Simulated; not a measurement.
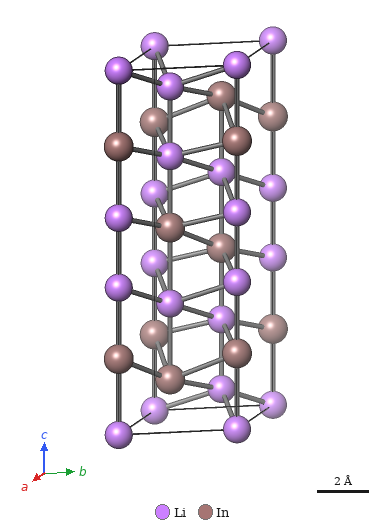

Structure drawing (ball-and-stick), viewed slightly off an axis. One conventional unit cell is framed, with atoms on its boundary repeated.

Li3In2, space group R-3m (No. 166), a = 4.769 Å, b = 4.769 Å, c = 14.662 Å, α = 90.00°, β = 90.00°, γ = 120.00°. Starting structure: a structure as deposited in the Crystallography Open Database. Earlier steps of the study may have refined or changed the cell and positions. A calculation with the program used it as input.

This one geometry was computed with an electronic-structure code (DFT, plane waves, PAW) at four levels of theory: r2SCAN, LDA, PBE and PBE with spin-orbit coupling.

Which level gives the highest pressure at this volume, and what does that say about its equilibrium volume?

Highest: PBE (0.0 GPa) and PBE with spin-orbit coupling (-0.1 GPa), which points to the largest equilibrium volume. Lowest, with the smallest volume: LDA (-3.2 GPa). Levels within 0.5 GPa of each other can't be told apart.

How does the band gap change with the level of theory?

All levels give a metal.

Collect the results in a table.

| level | cutoff (eV) | k-mesh of the run's cell | gap (eV) | pressure (GPa) |
| --- | --- | --- | --- | --- |
| r2SCAN | 500 | 9×9×9 | metal | -0.7 |
| LDA | 420 | 9×9×9 | metal | -3.2 |
| PBE | 420 | 9×9×9 | metal | 0.0 |
| PBE with spin-orbit coupling | 420 | 9×9×9 | metal | -0.1 |

Gaps are taken on the k-mesh, the band path or extra points of each run.

Wall time of the runs with 5 atoms in the input: PBE single point, 2.4 min; LDA single point, 2.6 min; PBE single point with spin-orbit coupling, 3.1 min; r2SCAN single point, 3.5 min. They ran on one thread of Intel Xeon Platinum 8175M (Skylake/Cascade Lake). Each time covers all that its run computed. The hosts were shared, and the program was a development build.
